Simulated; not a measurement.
A series of calculations on W₃O₈

## 1. Relaxation

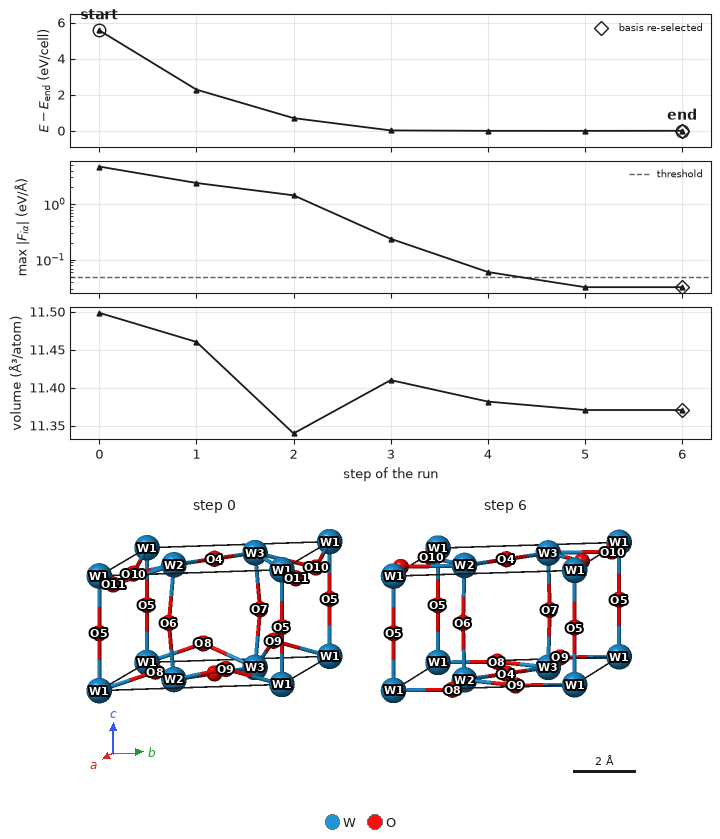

First and last geometry of a relaxation of crystalline W₃O₈ (set up in C222) (coarse preliminary run), with the history of the run. The picture is a ball-and-stick view of the cell of the calculation, seen slightly off an axis.

Computed with DFT PBEsol, scalar-relativistic, plane waves, PAW. Set-up: plane-wave cutoff 420 eV; k-point mesh 4 × 4 × 6; occupations gaussian; smearing width 0.1 eV; no spin polarisation; cell and atoms relaxed; force threshold 0.05 eV/Å; at most 80 steps.

Q: Did the run converge, and what did it change?

A: It converged. The largest moves relative to the cell, 0.61 Å, are those of O8, O9, O10 and O11. O10 goes roughly along [1 1 3]. By element the largest moves are O 0.61 Å, W 0.10 Å. The volume changes by −1.1 %, with a = b 6.115 → 6.045 Å (−1.1 %), c 3.798 → 3.787 Å (−0.3 %), γ 117.0° → 115.3°. Among the contacts that change: W2–O10 2.277 → 2.046 Å, W1–W2 3.379 → 3.212 Å, W2–O4 1.836 → 1.895 Å, W2–O11 2.133 → 2.105 Å. Among the angles between lasting bonds that change: O8–W1–O9 146.2° → 180.0°, W1–O10–W2 120.5° → 140.4°, O8–W1–O10 118.5° → 101.5°. The space group (tolerance 0.01 Å) goes from C222 (No. 21) to Cmmm (No. 65). The energy falls by 5.569 eV per cell of the calculation in 5 accepted moves (6 points after the start). The largest force component goes from 4.7 to 0.032 eV/Å. The pressure goes from −1.83 to −0.01 GPa. At 1 point the geometry stayed and the basis and grid were re-selected for the new cell (energy shift of 4.3 meV per cell of the calculation at most each time). The run took 45 s on 4 threads of Arm Neoverse V2 (shared host), peak memory 0.52 GiB.

## 2. Scan

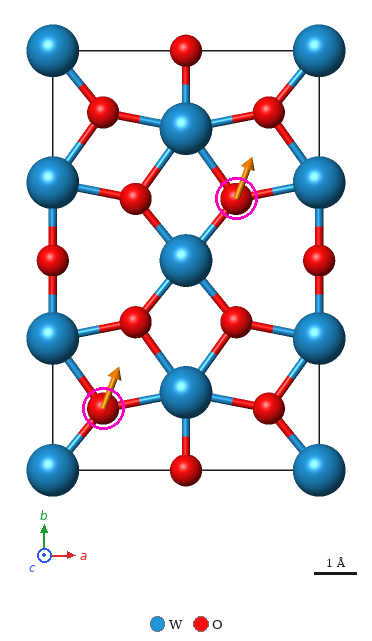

Energy scan for crystalline W$_{3}$O$_{8}$ (Cmmm), in which O8 (one in each cell of 11 atoms) is moved towards the nearest copy of atom 9 (O) at 2.246 Å, all else fixed. The picture shows the reference cell. The orange arrows give the direction of positive displacement. The ringed atoms are those of the scanned coordinate. The picture is a ball-and-stick view of the conventional cell (2 times the calculation's cell), seen along the c axis. Lengths and directions refer to the drawn axes.

Method: DFT PBEsol, scalar-relativistic, plane waves, PAW. Settings: plane-wave cutoff 420 eV; k-point mesh 8 × 8 × 10; occupations gaussian; smearing width 0.15 eV; no spin polarisation. Energies (free energies at the smearing named) are counted from the relaxed crystal.

Input file:
```yaml
crystal:
  lattice:
    - [3.240787974, -5.104061919, 0.0]
    - [3.240787974, 5.104061919, 0.0]
    - [0.0, 0.0, 3.7818604505]
  atoms:
    - { symbol: W, position: [0.0, 0.0, 0.0] }
    - { symbol: W, position: [0.6856095187, 0.3143904813, 0.0] }
    - { symbol: W, position: [0.3143904813, 0.6856095187, 0.0] }
    - { symbol: O, position: [0.5, 0.5, 0.0] }
    - { symbol: O, position: [0.0, 0.0, 0.5] }
    - { symbol: O, position: [0.6911768596, 0.3088231404, 0.5] }
    - { symbol: O, position: [0.3088231404, 0.6911768596, 0.5] }
    - { symbol: O, position: [0.0420857023, 0.3361276731, 0.0] }
    - { symbol: O, position: [0.9579142977, 0.6638723269, 0.0] }
    - { symbol: O, position: [0.3361276731, 0.0420857023, 0.0] }
    - { symbol: O, position: [0.6638723269, 0.9579142977, 0.0] }
basis:
  ecutwfc: 420
kpoints:
  mp_grid: { grid: [8, 8, 10] }
hamiltonian:
  xc: pbesol
scf:
  occupations: { method: gaussian, width: 0.15 }
output:
  forces: true
  stress: true
  eigenvalues: true
  write_density: true
  write_potential: true
  elf: true
  volumetric_format: npy
```

Run as
```bash
dft run input.yaml --threads 4 --pin off --max-ram 9216MiB --backend cpu --events-out ev --progress --plain --runs-dir out
```

Question: What energies does the calculation give (the displacement: −0.60, −0.48, −0.36, −0.24, −0.12, 0.00, 0.24, 0.36, 0.48, 0.60 Å)?

Answer:
| displacement (Å) | energy change (eV/cell) |
| --- | --- |
| −0.60 | 8.18 |
| −0.48 | 4.25 |
| −0.36 | 2.01 |
| −0.24 | 0.79 |
| −0.12 | 0.18 |
| 0.00 | 0.00 |
| 0.24 | 0.65 |
| 0.36 | 1.47 |
| 0.48 | 2.66 |
| 0.60 | 4.27 |

Of the computed points the lowest is at the displacement 0.00 Å, 0.00 eV/cell. The well is lopsided: at ±0.60 Å the energy is 1.9 times higher on the negative side. At the highest point the shortest interatomic distance is 1.38 Å, against 1.89 Å in the reference. The distortion takes the space group from Cmmm to Pm.

## 3. Scan

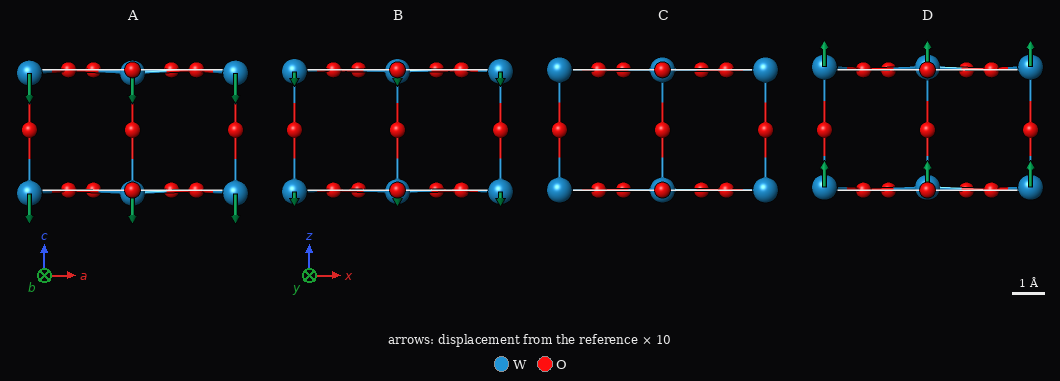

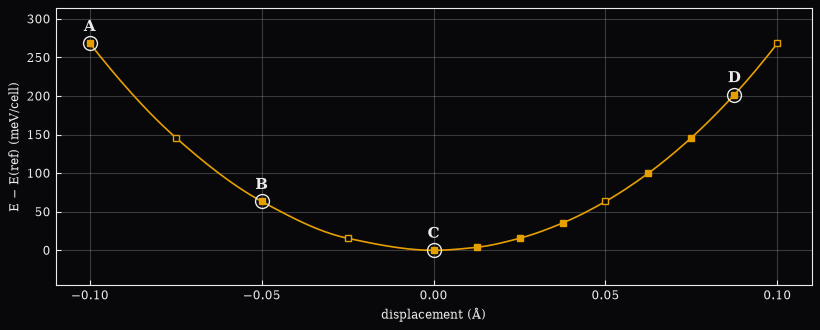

Solid W$_{3}$O$_{8}$ (Cmmm): the whole W sublattice is shifted rigidly, along Cartesian [0 0 1], all else fixed. The lettered frames are marked on the plot. Hollow markers are points alike by symmetry, not computed again. A ball-and-stick model of the conventional cell (2 times the calculation's cell), repeated 1 × 1 × 1 with one cell outlined, seen along the b axis. Green arrows: displacements from the reference. Lengths and directions refer to the drawn axes.

The calculation used DFT PBEsol, scalar-relativistic, plane waves, PAW. Settings: plane-wave cutoff 420 eV; k-point mesh 8 × 8 × 10; occupations gaussian; smearing width 0.15 eV; no spin polarisation. Energies (free energies at the smearing named) are counted from the relaxed crystal.

Question: Describe the profile.

Answer: The lowest computed point lies at the displacement 0.00 Å (0.0 meV/cell). A fit over the points gives a curvature at zero of about 50 eV/Å² per cell. The well is symmetric. At the highest point the shortest interatomic distance is 1.79 Å, against 1.89 Å in the reference. The distortion takes the space group from Cmmm to Cmm2.

The computed points:

| displacement (Å) | E − E(ref) (meV/cell) |
| --- | --- |
| −0.1000 | 268.2 |
| −0.0750 | 146.0 |
| −0.0500 | 63.4 |
| −0.0250 | 15.6 |
| 0.0000 | 0.0 |
| 0.0125 | 3.9 |
| 0.0250 | 15.6 |
| 0.0375 | 35.3 |
| 0.0500 | 63.4 |
| 0.0625 | 100.1 |
| 0.0750 | 146.0 |
| 0.0875 | 201.9 |
| 0.1000 | 268.2 |

Points that are alike by symmetry were computed once.
